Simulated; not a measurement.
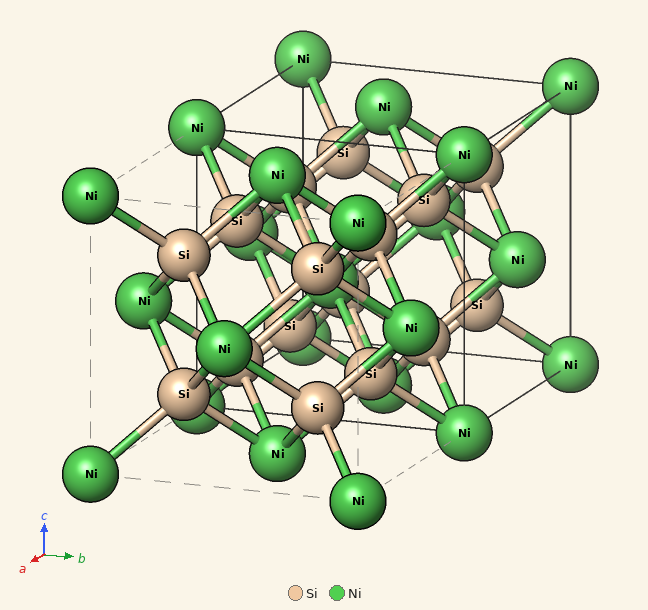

Shown here is a ball-and-stick view of the crystal, taken slightly off an axis. The structure is repeated 2×1×1 times; solid lines mark one conventional unit cell.

Summary of the structure:

The formula is Si2Ni. Its lattice is face-centred cubic, its space group Fm-3m (No. 225). Prototype: fluorite (CaF₂ type). One cell contains 8 Si, 4 Ni, 12 atoms in all. Around each Si lie four Ni in a tetrahedral arrangement. The Ni atoms are each bonded to eight Si in a cubic arrangement. The bonds build a three-dimensional framework.

Its origin is a structure listed in the Materials Project. Cell shown after relaxation with DFT PBE, scalar-relativistic, plane waves, PAW.

Cost: the PBE cell relaxation behind this (3 atoms in its input) took 10 s of wall time on one thread of Intel Xeon 6975P-C (Granite Rapids), with a peak memory of 0.4 GiB. The host was shared, so the time is rough. The program was a development build.
